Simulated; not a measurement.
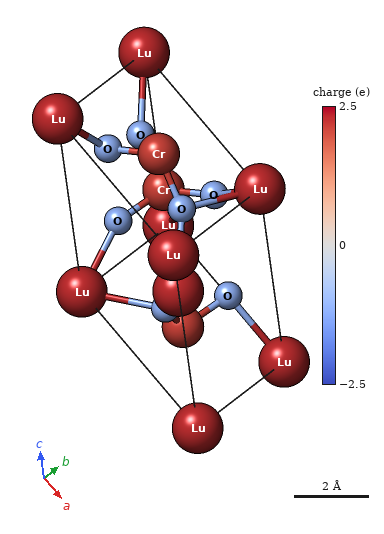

We look at a ball-and-stick model of the crystal slightly off an axis. Lines trace the edges of the simulation cell. The atoms of this LuCrO₄ cell are coloured by their Bader charge.

Method used: DFT, PAW plane waves, r2SCAN. It ran with wavefunction cutoff 500 eV, a 7×7×7 k-point mesh, Fermi-Dirac smearing of 0.1 eV, no spin polarisation (a spin-restricted run, not always the ground state). The pressure of the cell is 11 GPa.

Q: Summarise the charge transfer.

A: Most positive: Lu; most negative: O. Charges: about Lu +2.3 e; Cr +2.1 e; O -1.1 e.

Provenance: a structure as deposited in the Crystallography Open Database, scaled to 97.6 % of the listed volume; not relaxed. A calculation with the program used it as input.

At this level of theory the cell isn't at rest (compressed, at 11 GPa and force components up to 2.5 eV/Å), so its distances can differ from those at equilibrium, the more so the softer the solid.

The run behind this (12 atoms in its input) needed 2.3 min of wall time on one thread (processor not recorded). The program was a development build.
